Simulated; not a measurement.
# Nudged elastic band, with input and output: Nb32H (part 3 of 3)

Continued. System: Nb32H (defect cell, 33 atoms in the cell). Method: DFT PBE, scalar-relativistic, plane waves, PAW, no spin polarisation; cutoff 420 eV, 3×3×3 k-mesh, Gaussian smearing of 0.1 eV. The structure derives from a Materials Project entry. It belongs to a series of runs on one base structure; here: climbing-image band for the jump of H by 1.17 A.

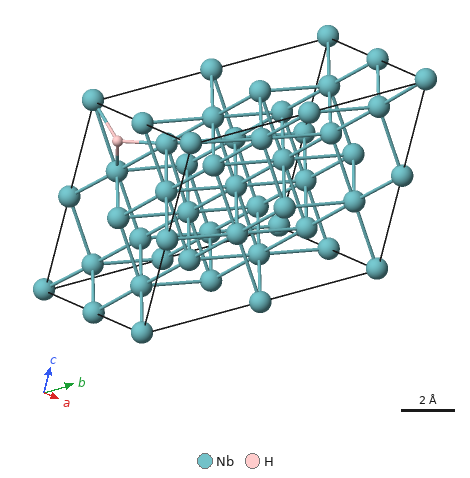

**Figure 1.** The starting structure (ball-and-stick view of the cell of the calculation, seen slightly off an axis).

**Output, continued**
```
--- NEB band (7 images, 4 band iterations, 132 SCF iterations) ---
  forward barrier  = 0.152797 eV
  backward barrier = 0.152797 eV
  lagrangian_above_aufbau_ev (what the smearing adds, to first order; not taken off the barriers): saddle image -0.078489 eV, end points -0.073770 and -0.073770 eV
  climbing image's point = of an order that was not read
  energies are F+E_penalty+E_count in eV, relative to image 0
  image     s (Å)  Δ vs image 0  max|band force component| (eV/Å)
      0    0.0000      0.000000                                 —
      1    0.2095      0.031936                          1.402e-2
      2    0.4190      0.109951                          2.644e-2
  *   3    0.6284      0.152797                          3.169e-2
      4    0.8378      0.109951                          2.644e-2
      5    1.0473      0.031936                          1.402e-2
      6    1.2568      0.000000                                 —
  climbing-image geometry (image 3):
  cell:  # Å, volume = 580.8870 Å³
    - [6.6224786354, 0.0, -6.6224786354]
    - [6.6224786354, -6.6224786354, 0.0]
    - [0.0, -6.6224786354, -6.6224786354]
  atoms:
    - { symbol: Nb, position: [0.8747401196345445, 0.8758819740303859, 0.8749673649779414] }
    - { symbol: Nb, position: [0.8747401212207462, 0.37441053669027324, 0.8749673691966671] }
    - { symbol: Nb, position: [0.3887429186947463, 0.8652382555126148, 0.8807805698744179] }
    - { symbol: Nb, position: [0.754508541963535, 0.7472736360584358, 0.7509441905774693] }
    - { symbol: Nb, position: [0.3734069136829639, 0.37627465494668133, 0.8740437724004264] }
    - { symbol: Nb, position: [0.7475356214399329, 0.25203737459585196, 0.7483896211768213] }
    - { symbol: Nb, position: [0.24905715699480901, 0.7515742875386574, 0.7509423196823404] }
    - { symbol: Nb, position: [0.6238839824779546, 0.6251147114830556, 0.6256155935126299] }
    - { symbol: Nb, position: [0.8734161453007727, 0.8744905889434379, 0.3776026824451151] }
    - { symbol: Nb, position: [0.24905716050171134, 0.24842623296905353, 0.7509423176969876] }
    - { symbol: Nb, position: [0.6238839809125069, 0.12538571685328614, 0.6256155898191921] }
    - { symbol: Nb, position: [0.1259557061747565, 0.6237258826589058, 0.6265925260738949] }
    - { symbol: Nb, position: [0.4978671989185183, 0.5000002530201473, 0.5021322832767878] }
    - { symbol: Nb, position: [0.8713049140920275, 0.3781486314812633, 0.3723978139738388] }
    - { symbol: Nb, position: [0.3743838546899605, 0.8746148619253256, 0.3761154430781306] }
    - { symbol: Nb, position: [0.7489770145314858, 0.7511689055914368, 0.2510224655041335] }
    - { symbol: Nb, position: [0.11921886389217437, 0.13476235783435103, 0.611256423262891] }
    - { symbol: Nb, position: [0.5007777392654025, 2.9004297519286126e-7, 0.49922169469817484] }
    - { symbol: Nb, position: [-0.0015175552563850836, 0.5017153030121417, 0.49748408068733196] }
    - { symbol: Nb, position: [0.37438385725953016, 0.3748858373233417, 0.3761154442625363] }
    - { symbol: Nb, position: [0.7489770141578556, 0.248831612584064, 0.2510224698736772] }
    - { symbol: Nb, position: [0.2516098058516466, 0.7479631847595359, 0.25246382381467203] }
    - { symbol: Nb, position: [0.6276016465265097, 0.6218519182973259, 0.12869450953180522] }
    - { symbol: Nb, position: [-0.0015175637390903718, 1.0023181775017134, 0.49748408013461354] }
    - { symbol: Nb, position: [0.24905519949986554, 0.25272697513735054, 0.24549085084912586] }
    - { symbol: Nb, position: [0.6223967799372598, 0.12550995713174423, 0.12658331436406894] }
    - { symbol: Nb, position: [0.12503206872605188, 0.6255899934950095, 0.12525935209567518] }
    - { symbol: Nb, position: [0.5025153101309321, 0.4982852570863332, 0.001516998649005341] }
    - { symbol: Nb, position: [0.12503206390348096, 0.12411858894270761, 0.12525935090785192] }
    - { symbol: Nb, position: [0.5025153079347386, -0.0023175606512696734, 0.0015169908329761839] }
    - { symbol: Nb, position: [0.00010214645802967301, 0.5000002655732089, -0.00010268384231562036] }
    - { symbol: Nb, position: [-0.00691902475332569, 2.5467989962171356e-7, 0.006918521234606353] }
    - { symbol: H, position: [0.19713742397435235, 3.0445075505092234e-7, 0.8028619777765098] }
```

**The last band as extended XYZ (Å, eV, eV/Å)**
```
33
Lattice="6.6225 0.0000 -6.6225 6.6225 -6.6225 0.0000 0.0000 -6.6225 -6.6225" Properties=species:S:1:pos:R:3:forces:R:3 image=0 energy=-145689.63120
Nb   11.5823  -11.5956  -11.5896   -0.0025  -0.0004  -0.0001
Nb    8.2780   -8.2859  -11.5828    0.0011  -0.0007   0.0004
Nb    8.2783  -11.5516   -8.3378   -0.0007   0.0040  -0.0012
Nb    9.9337   -9.9265   -9.9487   -0.0001   0.0020  -0.0026
Nb    4.9821   -8.2854   -8.2783    0.0030  -0.0012   0.0007
Nb    6.6226   -6.6159   -9.9266    0.0011   0.0002   0.0024
Nb    6.6164   -9.9257   -6.6225   -0.0010   0.0004   0.0000
Nb    8.2784   -8.2711   -8.2790   -0.0012   0.0007  -0.0016
Nb   11.5744   -8.2854   -8.2780   -0.0036  -0.0010  -0.0003
Nb    3.3717   -6.6607   -6.6225    0.0005  -0.0028   0.0000
Nb    4.9741   -4.9735   -8.2780    0.0033   0.0005   0.0006
Nb    4.9821   -8.2854   -4.9667    0.0030  -0.0012  -0.0006
Nb    6.6338   -6.6230   -6.6225   -0.0025  -0.0031   0.0000
Nb    8.2782   -4.9660   -8.2674   -0.0001   0.0024  -0.0005
Nb    8.2784   -8.2711   -4.9659   -0.0012   0.0007   0.0016
Nb    9.9230   -6.6228   -6.6225    0.0014  -0.0034   0.0000
Nb    1.6558   -4.9291   -4.9071   -0.0007   0.0040   0.0012
Nb    3.3179   -3.3035   -6.6225    0.0005   0.0013   0.0000
Nb    3.3110   -6.6160   -3.3040    0.0003  -0.0003   0.0020
Nb    4.9741   -4.9735   -4.9670    0.0033   0.0005  -0.0006
Nb    6.6217   -3.3181   -6.6225   -0.0021  -0.0016   0.0000
Nb    6.6226   -6.6159   -3.3184    0.0011   0.0002  -0.0023
Nb    8.2782   -4.9660   -4.9776   -0.0001   0.0024   0.0004
Nb    6.6223   -9.9263   -3.2962    0.0019   0.0009   0.0024
Nb    3.3113   -3.3040   -3.2962   -0.0001   0.0020   0.0026
Nb    4.9520   -1.6629   -4.9670   -0.0036  -0.0010   0.0004
Nb    4.9598   -4.9731   -1.6554   -0.0025  -0.0004   0.0001
Nb    6.6223   -3.3038   -3.3263    0.0019   0.0009  -0.0024
Nb    1.6555   -1.6635   -1.6621    0.0011  -0.0007  -0.0004
Nb    3.3110    0.0065   -3.3185    0.0004  -0.0003  -0.0019
Nb    3.3124   -3.3179    0.0000    0.0003  -0.0015   0.0000
Nb   -0.0598   -0.0375    0.0000   -0.0006  -0.0048   0.0000
H     1.6563   -5.7955   -6.6225   -0.0017   0.0011   0.0000
33
Lattice="6.6225 0.0000 -6.6225 6.6225 -6.6225 0.0000 0.0000 -6.6225 -6.6225" Properties=species:S:1:pos:R:3:forces:R:3 image=1 energy=-145689.59926
Nb   11.5908  -11.5974  -11.5893   -0.0062   0.0004   0.0000
Nb    8.2756   -8.2804  -11.5844   -0.0083   0.0041   0.0040
Nb    8.2801  -11.5450   -8.3764   -0.0294   0.0160   0.0216
Nb    9.9409   -9.9249   -9.9624   -0.0094   0.0047   0.0101
Nb    4.9703   -8.2817   -8.2680    0.0047   0.0022  -0.0196
Nb    6.6208   -6.6221   -9.9137   -0.0085   0.0063  -0.0050
Nb    6.6162   -9.9300   -6.6225   -0.0141   0.0274   0.0000
Nb    8.2767   -8.2773   -8.2772   -0.0032   0.0118  -0.0045
Nb   11.5779   -8.2909   -8.2816    0.0009   0.0110   0.0038
Nb    3.3172   -6.6329   -6.6225    0.0207  -0.0076   0.0000
Nb    4.9647   -4.9767   -8.2752   -0.0015   0.0051  -0.0048
Nb    4.9703   -8.2817   -4.9769    0.0047   0.0022   0.0196
Nb    6.6177   -6.6320   -6.6225   -0.0066   0.0040   0.0000
Nb    8.2793   -4.9732   -8.2484   -0.0076   0.0060  -0.0141
Nb    8.2767   -8.2773   -4.9678   -0.0032   0.0118   0.0045
Nb    9.9354   -6.6351   -6.6225   -0.0050   0.0105   0.0000
Nb    1.6576   -4.9225   -4.8685   -0.0294   0.0160  -0.0216
Nb    3.3155   -3.3036   -6.6225   -0.0006   0.0135   0.0000
Nb    3.3116   -6.6173   -3.2939   -0.0033   0.0010  -0.0066
Nb    4.9647   -4.9767   -4.9697   -0.0015   0.0051   0.0048
Nb    6.6163   -3.3186   -6.6225   -0.0011   0.0021   0.0000
Nb    6.6208   -6.6221   -3.3312   -0.0085   0.0063   0.0050
Nb    8.2793   -4.9732   -4.9965   -0.0076   0.0060   0.0141
Nb    6.6244   -9.9293   -3.2867   -0.0149   0.0111  -0.0027
Nb    3.3184   -3.3024   -3.2825   -0.0094   0.0047  -0.0101
Nb    4.9555   -1.6684   -4.9634    0.0009   0.0110  -0.0038
Nb    4.9683   -4.9749   -1.6556   -0.0062   0.0004   0.0000
Nb    6.6244   -3.3068   -3.3358   -0.0149   0.0111   0.0027
Nb    1.6531   -1.6579   -1.6606   -0.0083   0.0041  -0.0040
Nb    3.3116    0.0052   -3.3286   -0.0033   0.0010   0.0065
Nb    3.3130   -3.3157    0.0000    0.0000   0.0067   0.0000
Nb   -0.0502   -0.0367    0.0000   -0.0172   0.0087   0.0000
H     1.5782   -5.6279   -6.6225    0.1974  -0.2245   0.0000
33
Lattice="6.6225 0.0000 -6.6225 6.6225 -6.6225 0.0000 0.0000 -6.6225 -6.6225" Properties=species:S:1:pos:R:3:forces:R:3 image=2 energy=-145689.52125
Nb   11.5938  -11.5966  -11.5885    0.0012  -0.0024  -0.0003
Nb    8.2741   -8.2766  -11.5859   -0.0111   0.0088   0.0051
Nb    8.2910  -11.5511   -8.3997   -0.0394   0.0284  -0.0130
Nb    9.9451   -9.9233   -9.9682    0.0000   0.0104   0.0053
Nb    4.9659   -8.2805   -8.2627    0.0012   0.0093  -0.0143
Nb    6.6203   -6.6252   -9.9083   -0.0141  -0.0018   0.0006
Nb    6.6210   -9.9400   -6.6225   -0.0164   0.0309   0.0000
Nb    8.2745   -8.2812   -8.2757   -0.0041   0.0117  -0.0049
Nb   11.5773   -8.2928   -8.2840    0.0042   0.0111   0.0023
Nb    3.2929   -6.6181   -6.6225   -0.0126   0.0126   0.0000
Nb    4.9622   -4.9762   -8.2745   -0.0029   0.0007  -0.0042
Nb    4.9659   -8.2805   -4.9823    0.0012   0.0093   0.0143
Nb    6.6109   -6.6358   -6.6225   -0.0165  -0.0034   0.0000
Nb    8.2777   -4.9733   -8.2393   -0.0074  -0.0006  -0.0062
Nb    8.2745   -8.2812   -4.9692   -0.0041   0.0117   0.0049
Nb    9.9374   -6.6382   -6.6225    0.0046   0.0014   0.0000
Nb    1.6685   -4.9287   -4.8452   -0.0394   0.0284   0.0130
Nb    3.3158   -3.3051   -6.6225    0.0007   0.0187   0.0000
Nb    3.3123   -6.6175   -3.2879    0.0002  -0.0038  -0.0026
Nb    4.9622   -4.9762   -4.9705   -0.0029   0.0007   0.0042
Nb    6.6117   -3.3148   -6.6225   -0.0047   0.0044   0.0000
Nb    6.6203   -6.6252   -3.3366   -0.0141  -0.0018  -0.0006
Nb    8.2777   -4.9733   -5.0056   -0.0074  -0.0006   0.0062
Nb    6.6271   -9.9317   -3.2839   -0.0193   0.0143   0.0024
Nb    3.3227   -3.3008   -3.2768    0.0000   0.0105  -0.0053
Nb    4.9549   -1.6703   -4.9609    0.0042   0.0111  -0.0023
Nb    4.9713   -4.9742   -1.6564    0.0012  -0.0024   0.0003
Nb    6.6271   -3.3092   -3.3386   -0.0193   0.0143  -0.0024
Nb    1.6517   -1.6541   -1.6590   -0.0111   0.0088  -0.0051
Nb    3.3123    0.0050   -3.3346    0.0002  -0.0038   0.0026
Nb    3.3129   -3.3126    0.0000    0.0042   0.0122   0.0000
Nb   -0.0485   -0.0413    0.0000   -0.0272   0.0051   0.0000
H     1.4502   -5.4683   -6.6225    0.2511  -0.2538   0.0000
33
Lattice="6.6225 0.0000 -6.6225 6.6225 -6.6225 0.0000 0.0000 -6.6225 -6.6225" Properties=species:S:1:pos:R:3:forces:R:3 image=4 energy=-145689.52125
Nb   11.5909  -11.5933  -11.5859    0.0088  -0.0111   0.0051
Nb    8.2708   -8.2736  -11.5885   -0.0024   0.0012  -0.0003
Nb    8.3163  -11.5764   -8.3997    0.0284  -0.0394  -0.0130
Nb    9.9441   -9.9223   -9.9682    0.0104   0.0000   0.0053
Nb    4.9645   -8.2790   -8.2627    0.0093   0.0012  -0.0143
Nb    6.6198   -6.6247   -9.9083   -0.0018  -0.0141   0.0006
Nb    6.6269   -9.9521   -6.6225    0.0126  -0.0126   0.0000
Nb    8.2688   -8.2827   -8.2745    0.0007  -0.0029  -0.0042
Nb   11.5746   -8.2901   -8.2840    0.0111   0.0042   0.0023
Nb    3.3050   -6.6240   -6.6225    0.0309  -0.0164   0.0000
Nb    4.9637   -4.9704   -8.2757    0.0117  -0.0041  -0.0049
Nb    4.9645   -8.2790   -4.9823    0.0093   0.0012   0.0143
Nb    6.6091   -6.6341   -6.6225   -0.0034  -0.0165   0.0000
Nb    8.2717   -4.9673   -8.2393   -0.0006  -0.0074  -0.0062
Nb    8.2688   -8.2827   -4.9705    0.0007  -0.0029   0.0042
Nb    9.9301   -6.6333   -6.6225    0.0044  -0.0047   0.0000
Nb    1.6938   -4.9539   -4.8452    0.0284  -0.0394   0.0130
Nb    3.3173   -3.3067   -6.6225    0.0187   0.0007   0.0000
Nb    3.3133   -6.6179   -3.2839    0.0143  -0.0193   0.0024
Nb    4.9637   -4.9704   -4.9692    0.0117  -0.0041   0.0049
Nb    6.6067   -3.3076   -6.6225    0.0014   0.0046   0.0000
Nb    6.6198   -6.6247   -3.3366   -0.0018  -0.0141  -0.0006
Nb    8.2717   -4.9673   -5.0056   -0.0006  -0.0074   0.0062
Nb    6.6275   -9.9326   -3.2879   -0.0038   0.0002  -0.0026
Nb    3.3216   -3.2998   -3.2768    0.0104   0.0000  -0.0053
Nb    4.9521   -1.6676   -4.9609    0.0111   0.0042  -0.0023
Nb    4.9684   -4.9708   -1.6590    0.0088  -0.0111  -0.0051
Nb    6.6275   -3.3101   -3.3346   -0.0038   0.0002   0.0026
Nb    1.6483   -1.6512   -1.6564   -0.0024   0.0012   0.0003
Nb    3.3133    0.0046   -3.3386    0.0143  -0.0193  -0.0024
Nb    3.3099   -3.3096    0.0000    0.0122   0.0042   0.0000
Nb   -0.0413   -0.0485    0.0000    0.0051  -0.0272   0.0000
H     1.1541   -5.1723   -6.6225   -0.2538   0.2511   0.0000
33
Lattice="6.6225 0.0000 -6.6225 6.6225 -6.6225 0.0000 0.0000 -6.6225 -6.6225" Properties=species:S:1:pos:R:3:forces:R:3 image=5 energy=-145689.59926
Nb   11.5870  -11.5919  -11.5844    0.0041  -0.0083   0.0040
Nb    8.2700   -8.2767  -11.5893    0.0004  -0.0062   0.0000
Nb    8.3225  -11.5874   -8.3764    0.0160  -0.0294   0.0216
Nb    9.9425   -9.9265   -9.9624    0.0047  -0.0094   0.0101
Nb    4.9632   -8.2747   -8.2680    0.0022   0.0047  -0.0196
Nb    6.6228   -6.6241   -9.9137    0.0063  -0.0085  -0.0050
Nb    6.6121   -9.9278   -6.6225   -0.0076   0.0207   0.0000
Nb    8.2683   -8.2802   -8.2752    0.0051  -0.0015  -0.0048
Nb   11.5766   -8.2895   -8.2816    0.0110   0.0009   0.0038
Nb    3.3149   -6.6288   -6.6225    0.0274  -0.0141   0.0000
Nb    4.9677   -4.9682   -8.2772    0.0118  -0.0032  -0.0045
Nb    4.9632   -8.2747   -4.9769    0.0022   0.0047   0.0196
Nb    6.6129   -6.6272   -6.6225    0.0040  -0.0066   0.0000
Nb    8.2718   -4.9657   -8.2484    0.0060  -0.0076  -0.0141
Nb    8.2683   -8.2802   -4.9697    0.0051  -0.0015   0.0048
Nb    9.9263   -6.6287   -6.6225    0.0021  -0.0011   0.0000
Nb    1.7000   -4.9649   -4.8685    0.0160  -0.0294  -0.0216
Nb    3.3188   -3.3070   -6.6225    0.0135  -0.0006   0.0000
Nb    3.3157   -6.6205   -3.2867    0.0111  -0.0149  -0.0027
Nb    4.9677   -4.9682   -4.9678    0.0118  -0.0032   0.0045
Nb    6.6099   -3.3096   -6.6225    0.0105  -0.0050   0.0000
Nb    6.6228   -6.6241   -3.3312    0.0063  -0.0085   0.0050
Nb    8.2718   -4.9657   -4.9965    0.0060  -0.0076   0.0141
Nb    6.6276   -9.9333   -3.2939    0.0010  -0.0033  -0.0066
Nb    3.3201   -3.3041   -3.2825    0.0047  -0.0094  -0.0101
Nb    4.9541   -1.6670   -4.9634    0.0110   0.0009  -0.0038
Nb    4.9645   -4.9694   -1.6606    0.0041  -0.0083  -0.0040
Nb    6.6276   -3.3108   -3.3286    0.0010  -0.0033   0.0066
Nb    1.6475   -1.6542   -1.6556    0.0004  -0.0062   0.0000
Nb    3.3157    0.0020   -3.3358    0.0111  -0.0149   0.0027
Nb    3.3068   -3.3095    0.0000    0.0067   0.0000   0.0000
Nb   -0.0367   -0.0502    0.0000    0.0087  -0.0172   0.0000
H     0.9945   -5.0443   -6.6225   -0.2245   0.1974   0.0000
33
Lattice="6.6225 0.0000 -6.6225 6.6225 -6.6225 0.0000 0.0000 -6.6225 -6.6225" Properties=species:S:1:pos:R:3:forces:R:3 image=6 energy=-145689.63120
Nb   11.5815  -11.5894  -11.5828   -0.0007   0.0011   0.0004
Nb    8.2718   -8.2852  -11.5896   -0.0004  -0.0025  -0.0001
Nb    8.3158  -11.5892   -8.3378    0.0040  -0.0007  -0.0012
Nb    9.9410   -9.9337   -9.9487    0.0020  -0.0001  -0.0026
Nb    4.9595   -8.2628   -8.2783   -0.0012   0.0030   0.0007
Nb    6.6290   -6.6223   -9.9266    0.0002   0.0011   0.0024
Nb    6.5843   -9.8733   -6.6225   -0.0028   0.0005   0.0000
Nb    8.2715   -8.2709   -8.2780    0.0005   0.0033   0.0006
Nb   11.5820   -8.2930   -8.2780   -0.0010  -0.0036  -0.0003
Nb    3.3193   -6.6285   -6.6225    0.0004  -0.0010   0.0000
Nb    4.9738   -4.9665   -8.2790    0.0007  -0.0012  -0.0016
Nb    4.9595   -8.2628   -4.9667   -0.0012   0.0030  -0.0006
Nb    6.6219   -6.6112   -6.6225   -0.0031  -0.0025   0.0000
Nb    8.2790   -4.9668   -8.2674    0.0024  -0.0001  -0.0005
Nb    8.2715   -8.2709   -4.9670    0.0005   0.0033  -0.0006
Nb    9.9269   -6.6232   -6.6225   -0.0016  -0.0021   0.0000
Nb    1.6933   -4.9667   -4.9071    0.0040  -0.0007   0.0012
Nb    3.3189   -3.3045   -6.6225    0.0013   0.0005   0.0000
Nb    3.3186   -6.6227   -3.2962    0.0009   0.0019   0.0024
Nb    4.9738   -4.9665   -4.9659    0.0007  -0.0012   0.0016
Nb    6.6221   -3.3219   -6.6225   -0.0034   0.0014   0.0000
Nb    6.6290   -6.6223   -3.3184    0.0002   0.0011  -0.0023
Nb    8.2790   -4.9668   -4.9776    0.0024  -0.0001   0.0004
Nb    6.6290   -9.9339   -3.3040   -0.0003   0.0003   0.0020
Nb    3.3185   -3.3112   -3.2962    0.0020  -0.0001   0.0026
Nb    4.9596   -1.6705   -4.9670   -0.0010  -0.0036   0.0004
Nb    4.9590   -4.9670   -1.6621   -0.0007   0.0011  -0.0004
Nb    6.6290   -3.3115   -3.3185   -0.0003   0.0004  -0.0019
Nb    1.6493   -1.6627   -1.6554   -0.0004  -0.0025   0.0001
Nb    3.3186   -0.0002   -3.3263    0.0009   0.0019  -0.0024
Nb    3.3046   -3.3100    0.0000   -0.0015   0.0003   0.0000
Nb   -0.0375   -0.0598    0.0000   -0.0048  -0.0006   0.0000
H     0.8270   -4.9661   -6.6225    0.0011  -0.0017   0.0000
```

**Results in brief**

```tsv
quantity	value
outcome	converged
highest image above the start	0.153 eV
highest image above the end	0.153 eV
electrons treated	417
wall time	15 min (CPU time 79 min)
peak memory	12 GiB
```

Whether the highest image is a saddle point, and of what order, was not checked.

Hardware used: 8 threads of Intel Xeon at 2.7 GHz. The host was shared, and the program was a development build.
